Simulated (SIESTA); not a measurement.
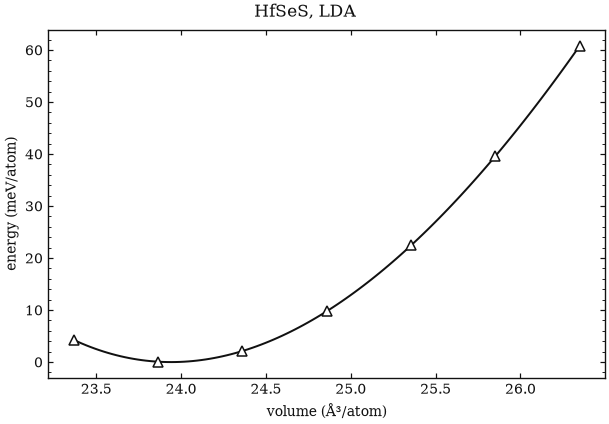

The plot gives the computed energy against volume for HfSeS, space group P3m1 (No. 156).

Structure:
```
Hf Se S
1.0
     3.70204    0.00000    0.00000
    -1.85102    3.20606    0.00000
     0.00000    0.00000    6.28316
Hf Se S
1 1 1
Direct
  0.00000 0.00000 0.98812
  0.33333 0.66667 0.24248
  0.66667 0.33333 0.76939
```

Calculation (SIESTA 5.4.2): DFT in numerical atomic orbitals with pseudopotentials, no spin polarisation; energies at scaled volumes of the given cell, shape and fractions fixed, counted from the fit's minimum, third-order Birch-Murnaghan fit. Level: LDA.

k mesh 8×8×5; occupations Fermi–Dirac; smearing width 0.05 eV; potentials PseudoDojo 0.4 standard, converted to PSML, two zetas on semicore shells; program settings basis DZP, mesh cutoff 800 Ry.

This calculation gives: equilibrium volume 23.94 Å³/atom and bulk modulus 95.2 GPa.

Now the level changes from LDA to PBEsol. What happens?

The equilibrium volume rises from 23.94 to 24.63 Å³/atom (+2.9 %) and the bulk modulus falls from 95.2 to 88.6 GPa (−6.9 %).

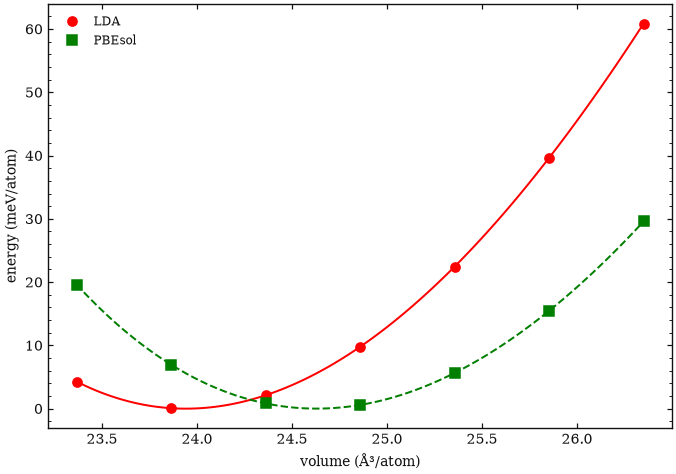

The two results together.

For both, limits of the calculation: mulliken charges of long orbitals; short basis over semicore shells; shape and atomic fractions are frozen while scaling, which makes layered, chain and framework solids too stiff.

V0 and the bulk modulus come from third-order Birch–Murnaghan fits.

Wall-clock times with 3 atoms in the input: PBEsol single point (7 runs), 55 to 61 s each; LDA single point (7 runs), 68 to 75 s each; PBEsol equation of state, 6.9 min; LDA equation of state, 8.4 min. They ran on one thread of Arm Neoverse V1 or Intel Xeon 6975P-C (Granite Rapids). Each time covers all that its run computed. The hosts were shared with other jobs.
